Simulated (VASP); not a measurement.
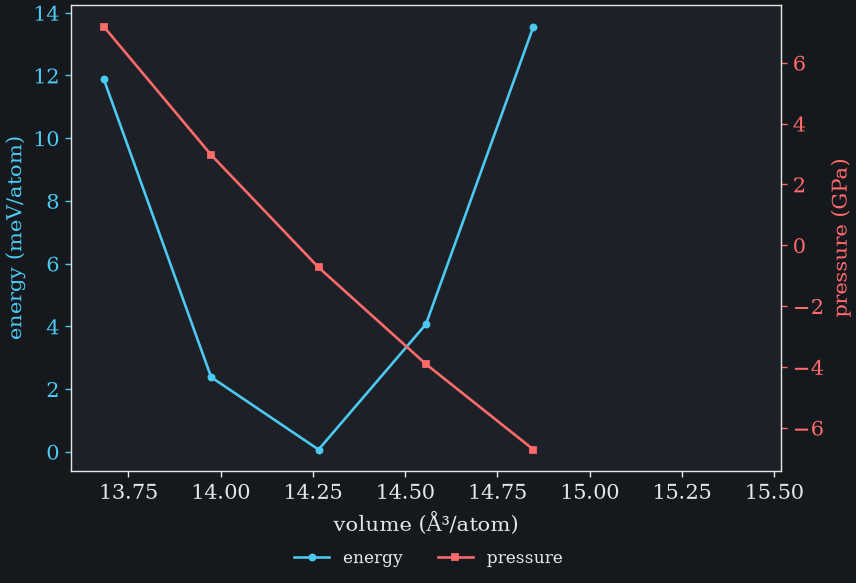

Plotted: energy and pressure against volume for CuAu, space group P4/mmm (No. 123).

Structure:
```xyz
2
Lattice="2.8107 0.0000 0.0000 0.0000 2.8107 0.0000 0.0000 0.0000 3.6850" Properties=species:S:1:pos:R:3 pbc="T T T"
Au    0.0000    0.0000    0.0000
Cu    1.4054    1.4054    1.8425
```

How it was computed, with VASP 6.6.1: plane-wave DFT, no spin polarisation; energies at scaled volumes of the given cell, shape and fractions fixed, counted from the fit's minimum, third-order Birch-Murnaghan fit. Level: PBEsol.

k mesh 9×9×7; occupations Fermi–Dirac; smearing width 0.05 eV; potentials VASP PAW PBE potentials, recommended; wave cutoff 520 eV.

The points at volume 15.14 Å³/atom and 15.43 Å³/atom are left out of the plot. What values does the calculation give there?

```tsv
volume (Å³/atom)	energy (meV/atom)	pressure (GPa)
15.14	27.88	-9.20
15.43	46.37	-11.32
```

Limits of the calculation: spin-orbit coupling left out, heavy elements; the atomic fractions, and in a volume scan the shape, are frozen while scaling, which makes layered, chain and framework solids too stiff.

Wall-clock times with 2 atoms in the input: PBEsol equation of state (7 runs), 18 s to 3 min each; PBEsol single point, 30 s. They ran on one MPI rank of AMD EPYC 7R13 (Zen 3). Launch command: `mpirun -np 1 vasp_std > vasp.out`. This isn't a like-for-like benchmark. The hosts were shared, so the times are rough.
